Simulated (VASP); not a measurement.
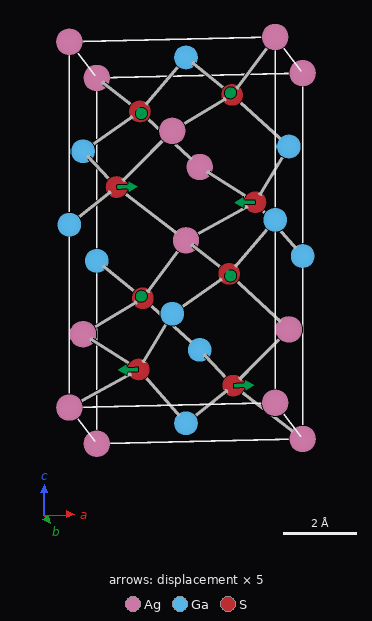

This is a relaxation of solid GaAgS2 (set up in I-42d). The starting structure is drawn; green arrows show the displacements (the part carried along by the change of the cell is left out), magnified 5 times.

A ball-and-stick model of the conventional cell (2 times the calculation's cell), seen from a free direction. Lengths and directions refer to the drawn axes.

The run lets cell and atoms move.

The calculation used VASP, Kohn-Sham DFT of a periodic cell, PBEsol with D3, VASP PAW PBE potentials, recommended.

The input:
```
SYSTEM = GaAgS2
PREC = Accurate ; ENCUT = 600
EDIFF = 1E-6 ; ISMEAR = -1
SIGMA = 0.05 ; LREAL = .FALSE.
LASPH = .TRUE. ; NELM = 60
ALGO = Normal ; ISIF = 3
LWAVE = .FALSE. ; LCHARG = .FALSE.
GGA = PS ; IVDW = 11
IBRION = 2 ; NSW = 60
EDIFFG = -0.01
```

Launched with:
```bash
cat potpaw_PBE.64/Ag/POTCAR potpaw_PBE.64/Ga_d/POTCAR potpaw_PBE.64/S/POTCAR > POTCAR
mpirun -np 1 vasp_std > vasp.out
```

> Atoms of which element are displaced furthest, and by how much?

Sulfur: up to 0.13 Å, against 0.00 Å for gallium.

> What did the optimiser do to the structure, and how much energy did it gain?

The energy falls by 45.5 meV per atom in 9 geometry steps. Largest force component: 1.1 eV/Å at the start, 0.0062 eV/Å at the end. The pressure goes from −1.80 to −0.02 GPa. The largest moves relative to the cell, 0.13 Å, are those of S atoms. Ga and Ag stay in place. The drawn cell changes as follows: a = b 5.754 → 5.600 Å (−2.7 %), c 10.295 → 10.374 Å (+0.8 %); the volume changes by −4.6 %. Among the contacts that change: Ag–S 2.605 → 2.473 Å, Ga–S 2.235 → 2.268 Å. Bond angles that change, for instance: Ag–S–Ag 95.6° → 101.0°, Ga–S–Ga 119.4° → 114.6°, S–Ag–S 120.8° → 116.8°. The space group stays I-42d (No. 122).

The PBEsol+D3 cell relaxation behind this (8 atoms in its input) needed 14 min on one MPI rank of Intel Xeon Platinum 8559C (Emerald Rapids). The host was shared with other jobs, which can slow a run.
